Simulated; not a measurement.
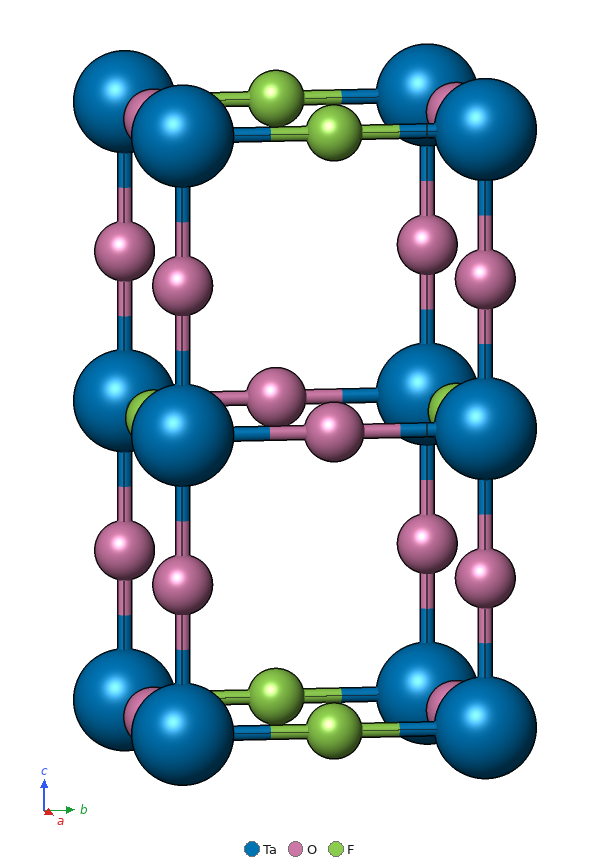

An orthographic ball-and-stick view of the structure, slightly off an axis. The simulation cell is drawn as a box.

The calculation's input:
```yaml
crystal:
  lattice:
    - [3.9430114495, 0.0, 0.0]
    - [0.0, 3.9430114495, 0.0]
    - [0.0, 0.0, 7.7030851069]
  atoms:
    - { symbol: Ta, position: [0.0, 0.0, 0.0] }
    - { symbol: Ta, position: [0.0, 0.0, 0.5] }
    - { symbol: O, position: [0.0, 0.0, 0.25] }
    - { symbol: O, position: [0.0, 0.0, 0.75] }
    - { symbol: O, position: [0.5, 0.0, 0.0] }
    - { symbol: O, position: [0.0, 0.5, 0.5] }
    - { symbol: F, position: [0.0, 0.5, 0.0] }
    - { symbol: F, position: [0.5, 0.0, 0.5] }
kpoints:
  mp_grid: { grid: [4, 4, 2] }
  band_path:
    path:
      - [0.0, 0.0, 0.0]
      - [0.0, 0.5, 0.0]
      - [0.5, 0.5, 0.0]
      - [0.0, 0.0, 0.5]
      - [0.0, 0.5, 0.5]
      - [0.5, 0.5, 0.5]
    npoints: 1
hamiltonian:
  xc: hse06
scf:
  occupations: { method: fixed }
  n_extra_bands: 6
output:
  forces: true
  stress: true
  eigenvalues: true
  write_density: true
  write_potential: true
  elf: true
  volumetric_format: npy
```
Run as:
```sh
dft run input.yaml --threads 4 --pin off --max-ram 5529MiB --backend cpu --events-out ev --progress --plain --runs-dir out
```

Method: DFT, HSE06, plane waves, PAW; 420 eV cutoff, a 4×4×2 mesh of k-points, no spin polarisation.

Question: Is it conducting or gapped at this level?

Answer: An insulator at this level, with a gap of 3.56 eV, indirect; the smallest direct gap is 4.05 eV.

Question: Which way would the volume go on relaxing?

Answer: The computed pressure is -0.8 GPa (stretched: it would shrink). The stress isn't hydrostatic: its largest component is 1.4 GPa in size.

Its origin is a structure listed in the Materials Project. Earlier steps of the study may have refined or changed the cell and positions. It was run through an electronic-structure code as a DFT input.

Time and hardware: the HSE06 single point behind this (8 atoms in its input) took 71 s on 4 threads of Intel Xeon at 2.7 GHz, with a peak memory of 1.7 GiB. The host was shared with other jobs. The program was a development build.
